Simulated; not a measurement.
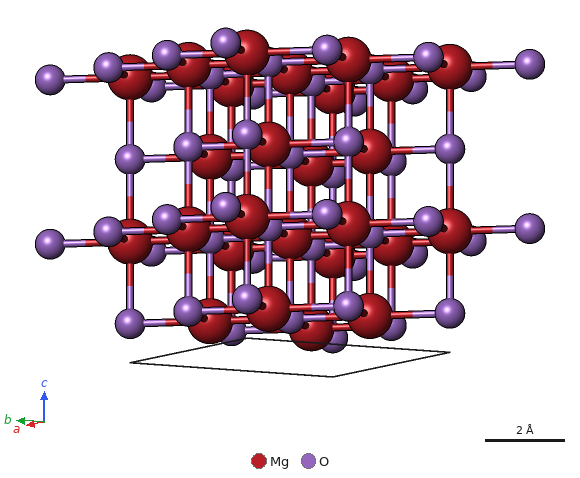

Starting structure of a slab of composition MgO (cut from the Fm-3m phase). A ball-and-stick model of the cell of the calculation, outlined in the plane, without the vacuum, seen from a free direction.

Case: clean slab, lower planes held. The slab is the (1 0 0) face of MgO. 16 atoms are held fixed.

Level of theory: DFT PBE+D3(BJ), scalar-relativistic, plane waves, PAW.

Input
```yaml
crystal:
  lattice:
    - [5.9506164706, 0.0, 0.0]
    - [0.0, 5.9506164706, 0.0]
    - [0.0, 0.0, 22.3115818879]
  atoms:
    - { symbol: Mg, position: [0.25, 0.25, 0.3585581713] }
    - { symbol: Mg, position: [0.25, 0.75, 0.3585581713] }
    - { symbol: Mg, position: [0.75, 0.25, 0.3585581713] }
    - { symbol: Mg, position: [0.75, 0.75, 0.3585581713] }
    - { symbol: O, position: [0.5, 0.5, 0.3585581713] }
    - { symbol: O, position: [0.5, 0.0, 0.3585581713] }
    - { symbol: O, position: [0.0, 0.5, 0.3585581713] }
    - { symbol: O, position: [0.0, 0.0, 0.3585581713] }
    - { symbol: Mg, position: [0.5, 0.5, 0.4528527238] }
    - { symbol: Mg, position: [0.5, 0.0, 0.4528527238] }
    - { symbol: Mg, position: [0.0, 0.5, 0.4528527238] }
    - { symbol: Mg, position: [0.0, 0.0, 0.4528527238] }
    - { symbol: O, position: [0.75, 0.75, 0.4528527238] }
    - { symbol: O, position: [0.75, 0.25, 0.4528527238] }
    - { symbol: O, position: [0.25, 0.75, 0.4528527238] }
    - { symbol: O, position: [0.25, 0.25, 0.4528527238] }
    - { symbol: Mg, position: [0.75, 0.75, 0.5471472762] }
    - { symbol: Mg, position: [0.75, 0.25, 0.5471472762] }
    - { symbol: Mg, position: [0.25, 0.75, 0.5471472762] }
    - { symbol: Mg, position: [0.25, 0.25, 0.5471472762] }
    - { symbol: O, position: [0.0, 0.0, 0.5471472762] }
    - { symbol: O, position: [0.0, 0.5, 0.5471472762] }
    - { symbol: O, position: [0.5, 0.0, 0.5471472762] }
    - { symbol: O, position: [0.5, 0.5, 0.5471472762] }
    - { symbol: Mg, position: [0.0, 0.0, 0.6414418287] }
    - { symbol: Mg, position: [0.0, 0.5, 0.6414418287] }
    - { symbol: Mg, position: [0.5, 0.0, 0.6414418287] }
    - { symbol: Mg, position: [0.5, 0.5, 0.6414418287] }
    - { symbol: O, position: [0.25, 0.25, 0.6414418287] }
    - { symbol: O, position: [0.25, 0.75, 0.6414418287] }
    - { symbol: O, position: [0.75, 0.25, 0.6414418287] }
    - { symbol: O, position: [0.75, 0.75, 0.6414418287] }
basis:
  ecutwfc: 420
kpoints:
  mp_grid: { grid: [3, 3, 1] }
hamiltonian:
  xc: pbe
  dispersion: d3bj
scf:
  occupations: { method: gaussian, width: 0.05 }
output:
  forces: true
  eigenvalues: true
  write_density: true
  write_potential: true
  elf: true
  volumetric_format: npy
relax:
  adjacent_minimum: "off"
  f_tol: 0.03
  max_steps: 70
  constraints: [{ sites: [0, 1, 2, 3, 4, 5, 6, 7, 8, 9, 10, 11, 12, 13, 14, 15] }]
efield:
  axis: 3
  dipole_correction: true
  ramp_width: 0.04
```

Launched with:
```bash
dft run input.yaml --threads 4 --pin off --max-ram 10240MiB --backend cpu --events-out ev --progress --plain --runs-dir out
```

Q: Predict the outcome.

A: After 3 geometry steps the energy has fallen by 52.0 meV per cell of the calculation. The largest force component left free by the constraints goes from 0.53 to 0.0088 eV/Å. The largest moves, 0.046 Å, are those of O29, O30, O31 and O32. O29 goes along the normal (+c). Largest moves by element: O 0.046 Å, Mg 0.009 Å. The cell doesn't change. Among the contacts that change: Mg17–O32 2.104 → 2.141 Å. Among the angles between lasting bonds that change: Mg25–O30–Mg28 180.0° → 177.3°, O29–Mg27–O32 180.0° → 177.3°. Cost: 41 s on 4 threads of Arm Neoverse V2 (shared host), peak memory 1.7 GiB.

History of the run:

```csv
step,"E − E(0), meV/atom","largest force component, eV/Å"
0,0.00,0.5342
1,-1.49,0.1202
2,-1.60,0.0315
3,-1.62,0.0088
```
